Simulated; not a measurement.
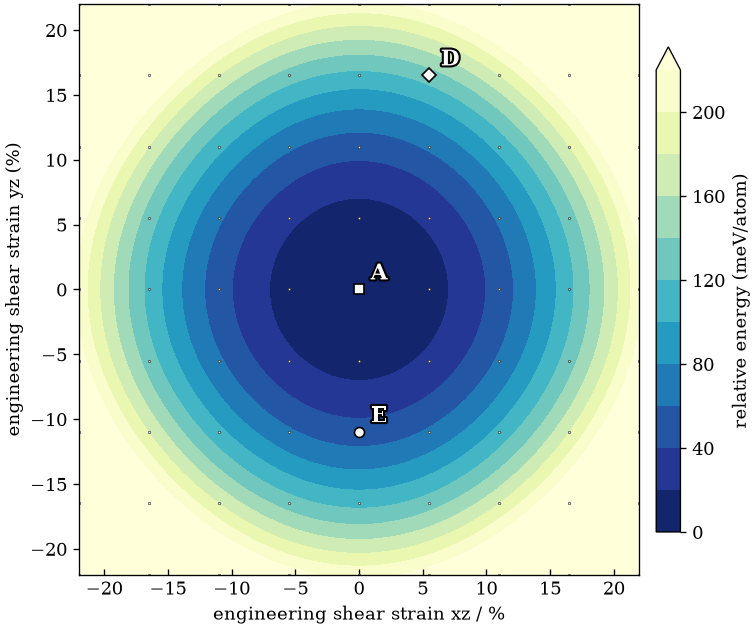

TaRu (Pm-3m, No. 221; 2 atoms in the cell). The energy is mapped over two homogeneous strains (x, y and z along the cube axes). First axis: engineering shear strain xz. Second axis: engineering shear strain yz. Nothing is relaxed (symmetry fixes all fractional coordinates). Grid: 9 × 9 points; 15 points were computed and 66 follow by symmetry. Points are written as (first, second). Energies are in meV/atom, from the lowest grid point. Level of theory: DFT PBE, scalar-relativistic, plane waves, PAW. Settings: cutoff 420 eV, k-mesh 14×14×14, gaussian smearing 0.15 eV, no spin polarisation.

The picture shows filled contours, dots at the grid points, one colour for all values above the top of the scale, lettered points. Between grid points the surface is interpolated.

### Is D the lowest point of the computed grid?

No. D lies 131 meV/atom above the lowest grid point, which is at (0.0 %, 0.0 %).

### What kind of point is each of A, D, E: minimum, saddle, maximum or slope?

A: minimum; D: on a slope; E: on a slope. (In these two coordinates alone; a stationary point may lie a little off the grid point.)

Run time: the run behind this (2 atoms in its input) took 5 min (wall time) on one thread of Arm Neoverse V2. The command was `dft run input.yaml --threads 1 --pin off --max-ram 2048MiB --backend cpu --events-out ev --progress --plain --runs-dir out`. The host was shared with other jobs. The program was a development build.
